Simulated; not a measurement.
**W$_{16}$S$_{33}$ (cell charge −1, with a compensating background) (cell with a defect): density, localisation and related maps**

Input

```
crystal:
  lattice:
    - [12.6388668625, 0.0, 0.0]
    - [-6.3194334313, -10.945579778, 0.0]
    - [0.0, 0.0, -16.9394673177]
  atoms:
    - { symbol: W, position: [0.9166666667, 0.5833333333, 0.0] }
    - { symbol: W, position: [0.1666666667, 0.5833333333, 0.0] }
    - { symbol: W, position: [0.9166666667, 0.3333333333, 0.0] }
    - { symbol: W, position: [0.4166666667, 0.5833333333, 0.0] }
    - { symbol: W, position: [0.1666666667, 0.3333333333, 0.0] }
    - { symbol: W, position: [0.9166666667, 0.0833333333, 0.0] }
    - { symbol: W, position: [0.6666666667, 0.5833333333, 0.0] }
    - { symbol: W, position: [0.4166666667, 0.3333333333, 0.0] }
    - { symbol: W, position: [0.1666666667, 0.0833333333, 0.0] }
    - { symbol: W, position: [0.9166666667, 0.8333333333, 0.0] }
    - { symbol: W, position: [0.6666666667, 0.3333333333, 0.0] }
    - { symbol: W, position: [0.4166666667, 0.0833333333, 0.0] }
    - { symbol: W, position: [0.1666666667, 0.8333333333, 0.0] }
    - { symbol: W, position: [0.6666666667, 0.0833333333, 0.0] }
    - { symbol: W, position: [0.4166666667, 0.8333333333, 0.0] }
    - { symbol: W, position: [0.6666666667, 0.8333333333, 0.0] }
    - { symbol: S, position: [0.0833333333, 0.6666666667, 0.0930373785] }
    - { symbol: S, position: [0.3333333333, 0.6666666667, 0.0930373785] }
    - { symbol: S, position: [0.0833333333, 0.4166666667, 0.0930373785] }
    - { symbol: S, position: [0.5833333333, 0.6666666667, 0.0930373785] }
    - { symbol: S, position: [0.3333333333, 0.4166666667, 0.0930373785] }
    - { symbol: S, position: [0.0833333333, 0.1666666667, 0.0930373785], spin: 0.077 }
    - { symbol: S, position: [0.8333333333, 0.6666666667, 0.0930373785], spin: 0.077 }
    - { symbol: S, position: [0.5833333333, 0.4166666667, 0.0930373785] }
    - { symbol: S, position: [0.3333333333, 0.1666666667, 0.0930373785], spin: 0.077 }
    - { symbol: S, position: [0.0833333333, 0.9166666667, 0.0930373785], spin: 0.077 }
    - { symbol: S, position: [0.8333333333, 0.4166666667, 0.0930373785] }
    - { symbol: S, position: [0.5833333333, 0.1666666667, 0.0930373785] }
    - { symbol: S, position: [0.3333333333, 0.9166666667, 0.0930373785] }
    - { symbol: S, position: [0.8333333333, 0.1666666667, 0.0930373785], spin: 0.077 }
    - { symbol: S, position: [0.5833333333, 0.9166666667, 0.0930373785] }
    - { symbol: S, position: [0.8333333333, 0.9166666667, 0.0930373785], spin: 0.077 }
    - { symbol: S, position: [0.0833333333, 0.6666666667, 0.9069626215] }
    - { symbol: S, position: [0.3333333333, 0.6666666667, 0.9069626215] }
    - { symbol: S, position: [0.0833333333, 0.4166666667, 0.9069626215] }
    - { symbol: S, position: [0.5833333333, 0.6666666667, 0.9069626215] }
    - { symbol: S, position: [0.3333333333, 0.4166666667, 0.9069626215] }
    - { symbol: S, position: [0.0833333333, 0.1666666667, 0.9069626215], spin: 0.077 }
    - { symbol: S, position: [0.8333333333, 0.6666666667, 0.9069626215], spin: 0.077 }
    - { symbol: S, position: [0.5833333333, 0.4166666667, 0.9069626215] }
    - { symbol: S, position: [0.3333333333, 0.1666666667, 0.9069626215], spin: 0.077 }
    - { symbol: S, position: [0.0833333333, 0.9166666667, 0.9069626215], spin: 0.077 }
    - { symbol: S, position: [0.8333333333, 0.4166666667, 0.9069626215] }
    - { symbol: S, position: [0.5833333333, 0.1666666667, 0.9069626215] }
    - { symbol: S, position: [0.3333333333, 0.9166666667, 0.9069626215] }
    - { symbol: S, position: [0.8333333333, 0.1666666667, 0.9069626215], spin: 0.077 }
    - { symbol: S, position: [0.5833333333, 0.9166666667, 0.9069626215] }
    - { symbol: S, position: [0.8333333333, 0.9166666667, 0.9069626215], spin: 0.077 }
    - { symbol: S, position: [0.0, 0.0, 0.5], spin: 0.077 }
  host:
    lattice:
      - [3.1597167156, 0.0, 0.0]
      - [-1.5798583578, 2.7363949445, 0.0]
      - [0.0, 0.0, 16.9394673177]
    atoms:
      - { symbol: W, position: [0.3333333333, 0.6666666667, 0.0] }
      - { symbol: S, position: [0.6666666667, 0.3333333333, 0.9069626215] }
      - { symbol: S, position: [0.6666666667, 0.3333333333, 0.0930373785] }
total_charge: -1
basis:
  ecutwfc: 420
  xc_grid: 2
kpoints:
  mp_grid: { grid: [2, 2, 2], shift: [0.0, 0.0, 0.0] }
hamiltonian:
  xc: pbe
  dispersion: d3bj
scf:
  occupations: { method: gaussian, width: 0.01 }
output:
  forces: true
  stress: false
  eigenvalues: true
  populations: true
  charged_corrections:
    defect_position: [0.0, 0.0, 0.5]
    epsilon: [[5.6102, 0.0, 0.0], [0.0, 5.6102, 0.0], [0.0, 0.0, 1.4325]]
  write_density: true
  write_potential: true
  elf: true
  volumetric_format: npy
magnetization:
  spin_polarized: true
relax:
  adjacent_minimum: "off"
  f_tol: 0.025
  max_steps: 45
```

Launched as:

```sh
dft run input.yaml --threads 4 --pin off --max-ram 10240MiB --backend cpu --events-out ev --progress --plain --runs-dir out
```

Spin-polarised.

Theory: DFT PBE+D3(BJ), scalar-relativistic, plane waves, PAW.

The density is the valence pseudo-density of a PAW calculation; it isn't the true density close to the nuclei.

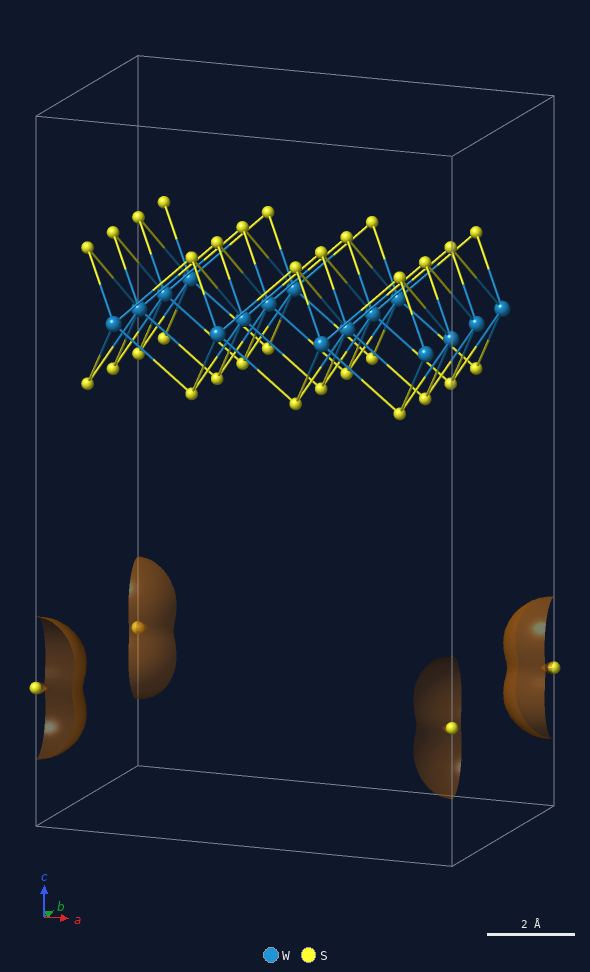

Figure 1. Isosurfaces of the magnetisation density (up minus down) at +0.03 (orange) and −0.03 e/Å³ (purple), seen slightly off an axis. Sticks mark near contacts.

**Where is the spin, and how is it ordered?**

The largest spin moments sit on S: +1.4 μB in one cell of 49 atoms: a single local moment. The cell of the calculation (49 atoms) carries 1.0 μB of net spin moment.

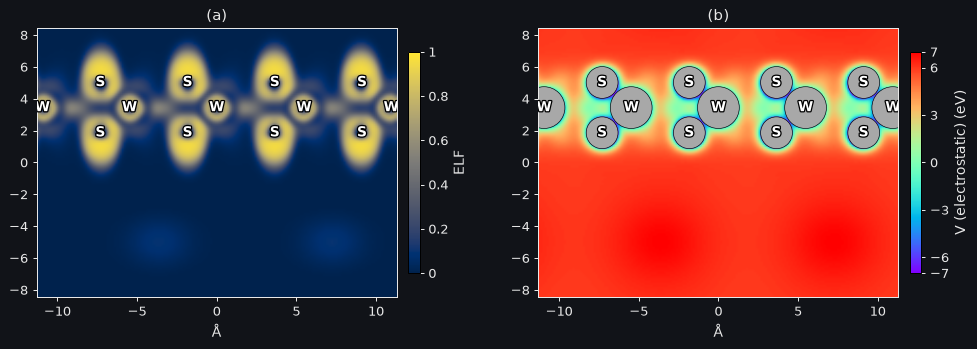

Figure 2. (a) ELF; (b) electrostatic potential (local pseudopotential plus Hartree) felt by an electron on the (110) plane of the calculation cell, a cut from vacuum to vacuum. Grey discs cover the atomic cores in the potential map.

**What does the map show?**

The plane passes through W and S nuclei.
W–S (2.41 Å): the ELF peaks at about 0.85 in the valence shell of S, 0.8 Å from its nucleus, and is about 0.50 at the midpoint.
The features right at W lie inside the PAW spheres, where the map follows smoothed inner orbitals and isn't to be read closely.

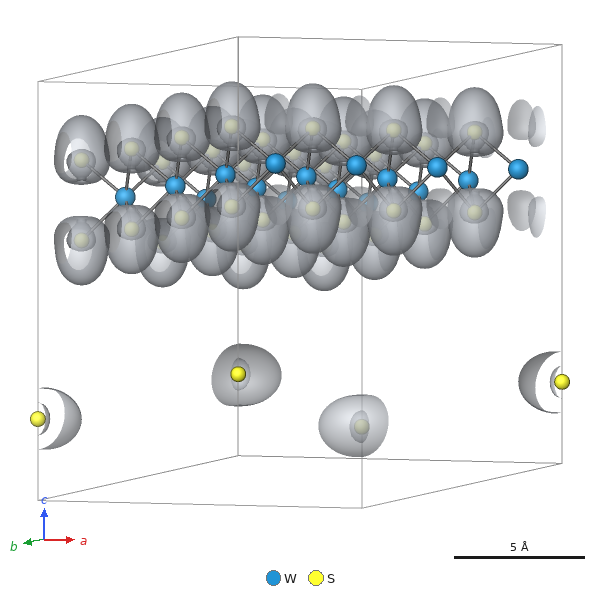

Figure 3. Isosurface of the electron localisation function at 0.7 (grey), seen at an oblique angle. Core shells and regions of very low density are left out. Sticks mark near contacts.

**Where are the electrons localised?**

At this value the surface marks out 33 regions wrapped around S (the valence shell of each), counted in one cell of 49 atoms. Counts are for one cell; the picture repeats the cell along the surface.

Run time: the PBE+D3(BJ) relaxation behind this (49 atoms in its input) needed 9.7 min (wall time) on 4 threads of AMD EPYC 7B13 (Zen 3), with a peak memory of 8.3 GiB. The machine was shared with other jobs. The program was a development build.
